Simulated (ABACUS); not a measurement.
# Energy of K along an even scaling of the cell

System: K (Im-3m, 1 atom in the cell).
Method: Kohn-Sham DFT of a periodic cell, HCTH407, PseudoDojo NC SR 0.5 PBE standard, no spin polarisation (ABACUS 3.10.1).

The 7 runs differ only in the geometry, by an even scaling of the cell at fixed fractional positions. The structure derives from a Materials Project entry.

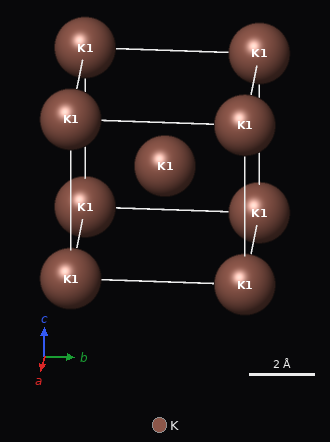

Figure 1. The structure of run 4 (spheres-only view of the cell 2 times as large as that of the calculation, set on its symmetry axes, seen at an oblique angle; atoms are numbered from 1 in the order of the input).

### Input of run 4
```python
"""ABACUS run from a structure file: ASE reads it, the script writes STRU, KPT and INPUT."""
import re
import subprocess
from ase.io import read
from ase.units import Bohr

atoms = read("POSCAR")
atoms = atoms[(-atoms.numbers).argsort(kind="stable")]  # ABACUS lists atoms element by element
pseudo = {'K': 'K.upf'}
orbital = {}
magmoms = None
kmesh = [6, 6, 6]
params = {
    'suffix': 'K',
    'calculation': 'scf',
    'basis_type': 'pw',
    'pseudo_dir': './',
    'symmetry': 1,
    'dft_functional': 'GGA_XC_HCTH_407',
    'ecutwfc': 74,
    'pseudo_rcut': 10,
    'nspin': 1,
    'nbands': 9,
    'ks_solver': 'dav',
    'smearing_method': 'fd',
    'smearing_sigma': 0.00367493,
    'scf_thr': 1e-08,
    'scf_nmax': 100,
    'mixing_type': 'broyden',
    'mixing_beta': 0.7,
    'cal_force': 1,
    'cal_stress': 1,
    'kpar': 4,
}

symbols = atoms.get_chemical_symbols()
elements = list(dict.fromkeys(symbols))
lines = ["ATOMIC_SPECIES"] + [f"{e} {atoms.get_masses()[symbols.index(e)]:.4f} {pseudo[e]}" for e in elements]
if orbital:
    lines += ["", "NUMERICAL_ORBITAL"] + [orbital[e] for e in elements]
lines += ["", "LATTICE_CONSTANT", f"{1 / Bohr:.10f}", "", "LATTICE_VECTORS"]
lines += [" ".join(f"{x:.10f}" for x in v) for v in atoms.cell]
lines += ["", "ATOMIC_POSITIONS", "Direct"]
for e in elements:
    lines += ["", e, "0.0", str(symbols.count(e))]
    for i, p in enumerate(atoms.get_scaled_positions(wrap=False)):
        if symbols[i] == e:
            mag = "" if magmoms is None else " mag " + " ".join(str(x) for x in (magmoms[i] if isinstance(magmoms[i], list) else [magmoms[i]]))
            lines.append(" ".join(f"{x:.10f}" for x in p) + " 1 1 1" + mag)
open("STRU", "w").write("\n".join(lines) + "\n")
open("KPT", "w").write("K_POINTS\n0\nGamma\n%d %d %d 0 0 0\n" % tuple(kmesh))
open("INPUT", "w").write("INPUT_PARAMETERS\n" + "".join(f"{k:<20s}{v}\n" for k, v in params.items()))

done = subprocess.run(['mpirun', '-np', '4', 'abacus'])
if done.returncode:
    raise SystemExit(done.returncode)
log = open("OUT.K/running_scf.log").read()
print("final energy (eV):", re.findall(r"FINAL_ETOT_IS (\S+)", log))
```

### File POSCAR of run 4
```
K
1.0
   -2.6975585167      2.6975585167      2.6975585167
    2.6975585167     -2.6975585167      2.6975585167
    2.6975585167      2.6975585167     -2.6975585167
K
1
Direct
    0.0000000000      0.0000000000      0.0000000000
```

### File INPUT of run 4
```
INPUT_PARAMETERS
suffix              K
calculation         scf
basis_type          pw
pseudo_dir          ./
symmetry            1
dft_functional      GGA_XC_HCTH_407
ecutwfc             74
pseudo_rcut         10
nspin               1
nbands              9
ks_solver           dav
smearing_method     fd
smearing_sigma      0.00367493
scf_thr             1e-08
scf_nmax            100
mixing_type         broyden
mixing_beta         0.7
cal_force           1
cal_stress          1
kpar                4
```

### File STRU of run 4
```
ATOMIC_SPECIES
K 39.0983 K.upf

LATTICE_CONSTANT
1.8897261258

LATTICE_VECTORS
-2.6975585167 2.6975585167 2.6975585167
2.6975585167 -2.6975585167 2.6975585167
2.6975585167 2.6975585167 -2.6975585167

ATOMIC_POSITIONS
Direct

K
0.0
1
-0.0000000000 0.0000000000 0.0000000000 1 1 1
```

### File KPT of run 4
```
K_POINTS
0
Gamma
6 6 6 0 0 0
```

Command:
```bash
OMP_NUM_THREADS=1 python run_abacus.py > log
```

Lattice vectors (Å) and fractional positions of run 4:
```
  -2.697559    2.697559    2.697559
   2.697559   -2.697559    2.697559
   2.697559    2.697559   -2.697559
K   0.000000  0.000000  0.000000
```

Run 6 differs from it as follows:
```diff
-   -2.6975585167      2.6975585167      2.6975585167
-    2.6975585167     -2.6975585167      2.6975585167
-    2.6975585167      2.6975585167     -2.6975585167
+   -2.7330567785      2.7330567785      2.7330567785
+    2.7330567785     -2.7330567785      2.7330567785
+    2.7330567785      2.7330567785     -2.7330567785
--2.6975585167 2.6975585167 2.6975585167
-2.6975585167 -2.6975585167 2.6975585167
-2.6975585167 2.6975585167 -2.6975585167
+-2.7330567785 2.7330567785 2.7330567785
+2.7330567785 -2.7330567785 2.7330567785
+2.7330567785 2.7330567785 -2.7330567785
```

### Results, with one run withheld

```tsv
run	volume per atom (Å³)	free energy per atom, from the lowest run given (meV)	pressure (GPa)
1	73.807	9.09	0.40
2	75.378	5.59	0.31
3	76.948	3.08	0.22
4	78.519	1.22	0.15
5	80.089	0.18	0.07
6	81.659	?	?
7	83.230	0.00	−0.06
```

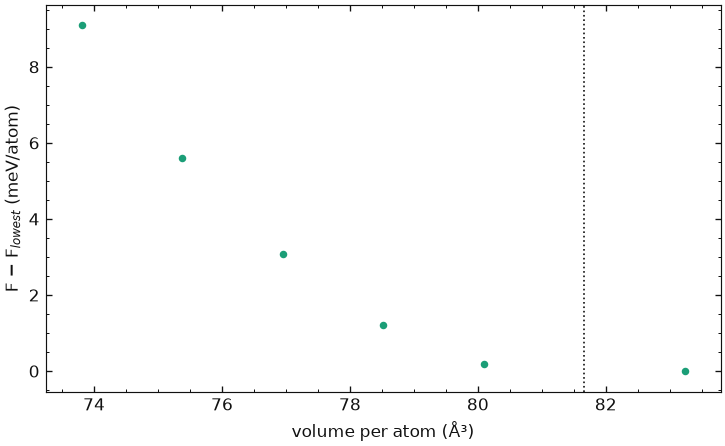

Figure 2. Free energy per atom of the runs given; the dotted line marks run 6.

Fit the runs given and predict run 6.

A cubic polynomial in V^(−2/3) (the Birch–Murnaghan form), fitted to the 6 runs given, misses them by at most 0.04 meV per atom. With x = V^(−2/3) − 0.05483 Å⁻², it reads F = 1.8709 + 2327.1 x + 6.4127e+05 x² − 2.9953e+06 x³ (meV per atom). At run 6 it gives −0.22 meV per atom, and the run itself gives −0.23. The slope of the fit gives a pressure −dF/dV of 0.01 GPa there, and the run prints 0.01 GPa. The fit has its minimum at 81.869 Å³ per atom, where V d²F/dV² gives 3.22 GPa: the bulk modulus at this level, since symmetry fixes the shape and the positions.

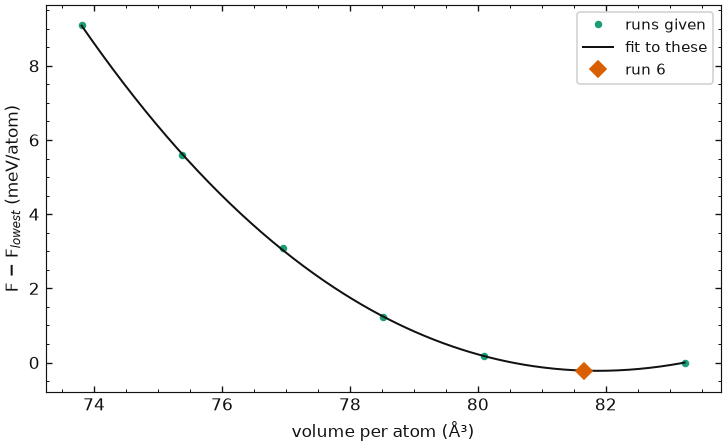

Figure 3. The fit and the withheld run.

### Some lines of the output (run 6)
```
[...]
 E_Fermi        0.1016776976         1.3833960470
 E_Fermi        0.1033792618         1.4065470161
 E_Fermi        0.1036227211         1.4098594498
 E_Fermi        0.1035751034         1.4092115773
 E_Fermi        0.1036168385         1.4097794118
 E_Fermi        0.1030883051         1.4025883460
 E_Fermi        0.1032397773         1.4046492310
 E_Fermi        0.1033227565         1.4057782213
 E_KS(sigma->0) -60.5107689180       -823.2912476455
 E_Fermi        0.1032836564         1.4052462368
 final etot is -823.29899352 eV
 EFERMI = 1.4052462368 eV
 TOTAL-PRESSURE: 0.054525 KBAR
 !FINAL_ETOT_IS -823.2989935242933370 eV
```

Cost: 7 timed runs behind this (HCTH407 equation of state) took 9.7 to 17 s of wall time each (median 14 s), on 4 MPI ranks of Intel Xeon 6975P-C (Granite Rapids). The hosts were shared with other jobs.
